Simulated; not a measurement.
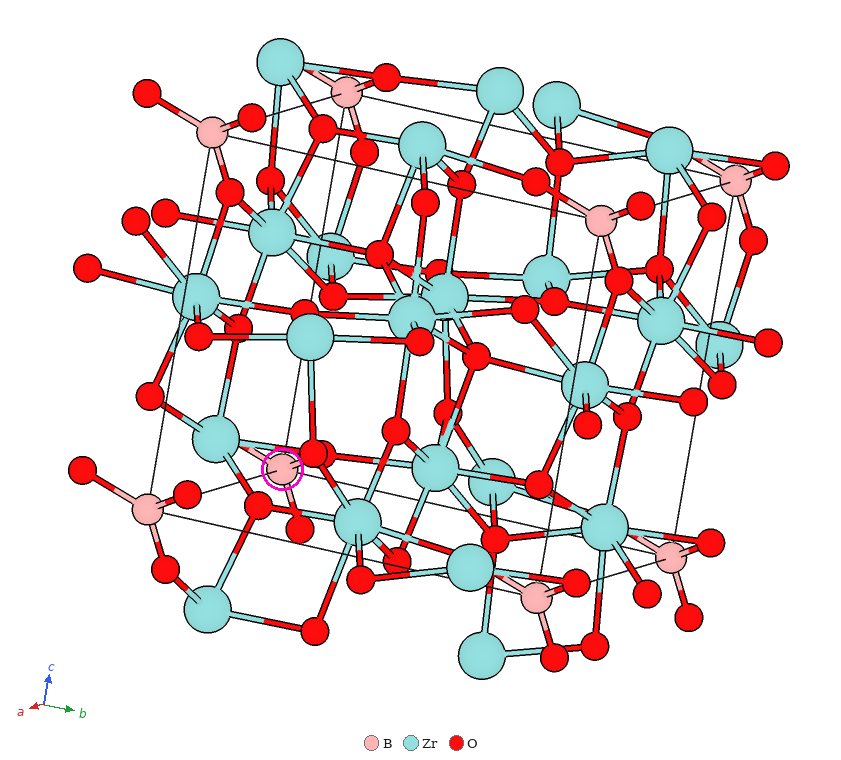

Structure drawing (ball-and-stick), viewed slightly off an axis. Thin lines show the cell (the run's own, in a reduced setting), with boundary atoms drawn in all their periodic places. Bonded atoms from the next cells complete the picture.

Edges and angles: a = 6.791 Å, b = 7.319 Å, c = 7.319 Å, α = 90.59°, β = 116.46°, γ = 116.46°.

Bonding distances used: B–O up to 1.74 Å, O–Zr up to 2.62 Å (cut-off distances).

The composition is Zr7BO16.

**Which atoms are bonded to Zr?**

Each Zr has seven O at about 2.0 to 2.3 Å. Not all metal-metal contacts are counted.

**Describe the circled atom and its bonds.**

It is the only boron atom in the cell, bonded to three O in a distorted trigonal planar arrangement at about 1.4 Å.

**Does the bonding give isolated units, chains, sheets or a framework?**

The bonds build a three-dimensional framework.

Origin of the cell: a structure as deposited in the Crystallography Open Database, repeated into a supercell with a point defect put in. The atoms were relaxed in a fixed cell with DFT, PBE, plane-wave PAW, scalar-relativistic.

Run time: the run behind this (24 atoms in its input) took 22 min (wall time) on one thread of Arm Neoverse N1. Command: `dft run input.yaml --threads 1 --pin off --max-ram 3072MiB --backend cpu --events-out ev --progress --plain --runs-dir out`. The host was shared with other jobs. The program was a development build.
